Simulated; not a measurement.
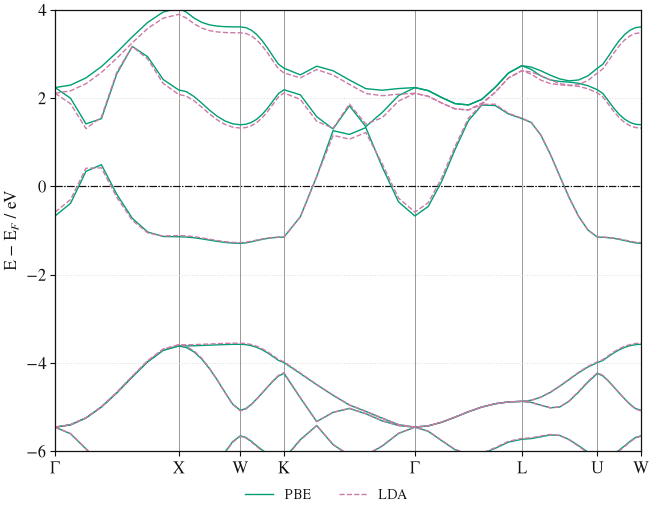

Band structures of zincblende HfN, space group F-43m, 2 atoms in the primitive cell (cubic a = 4.910 Å), by two methods on the same cell. Each is counted from its own Fermi level.

How do the methods compare?

Answer. Both give a metal. Levels within 1 eV of the Fermi level differ by 0.05 eV on average and by 0.09 eV at most (at Γ).

Settings. PBE: all-electron LAPW, no spin polarisation, no spin-orbit coupling, 9×9×9 k mesh, Fermi-Dirac smearing of 0.05 eV. LDA: all-electron LAPW, no spin polarisation, no spin-orbit coupling, 9×9×9 k mesh, Fermi-Dirac smearing of 0.05 eV.

The cell is at −10 GPa in LDA and 1 GPa in PBE. Spin-orbit coupling is left out, which matters for Hf. The usual form of HfN is rocksalt.

Wall times with 2 atoms in the input: LDA band structure, 22 s; PBE band structure, 25 s. They ran on one thread of AMD EPYC 7R43 (Zen 3). Each time covers all that its run computed. The hosts were shared, and the program was a development build.
